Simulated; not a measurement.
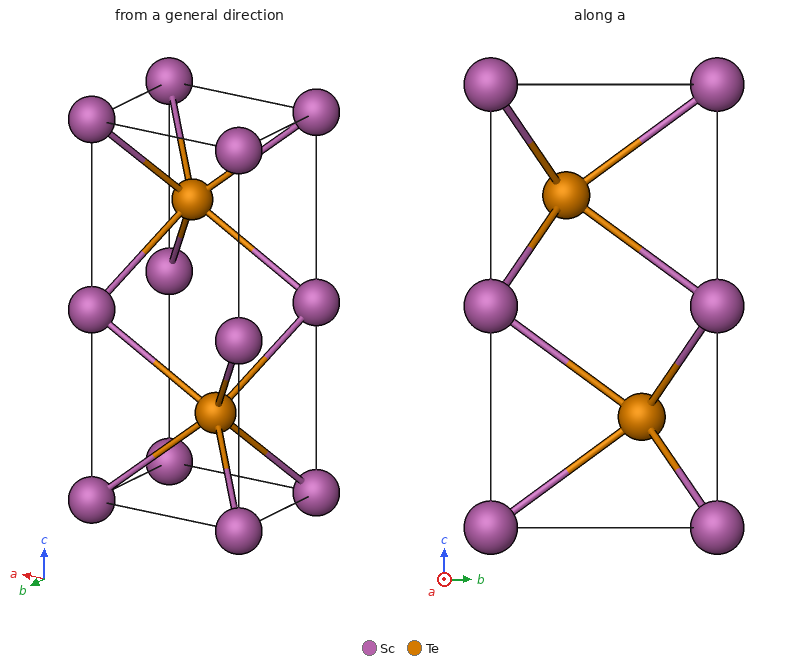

This ball-and-stick model is shown from a general direction and along the a axis. The frame is the conventional unit cell; atoms at its boundary are shown with their periodic copies.

Unit-cell dimensions: a = 4.123 Å, b = 4.123 Å, c = 6.987 Å, α = 90.00°, β = 90.00°, γ = 120.00°.

Q: Find the formula by counting the atoms in the cell.

A: ScTe. The cell holds 2 Sc, 2 Te, counting shared atoms by their share.

Q: Name the structure type.

A: Nickel arsenide (NiAs) type.

Q: Is the bonded network molecular, chain-like, layered or three-dimensional?

A: The bonds build a three-dimensional framework.

Provenance: a structure as deposited in the Crystallography Open Database. Earlier steps of the study, as a rule a relaxation of our own, may have changed the cell and positions, so they can lie some per cent off the listed ones. A calculation with the program used it as input.

Timing: the PBE single point with spin-orbit coupling behind this (4 atoms in its input) took 99 s (wall time) on one thread of AMD EPYC 9R45 (Zen 5), with a peak memory of 1.3 GiB. The host was shared with other jobs. The program was a development build.
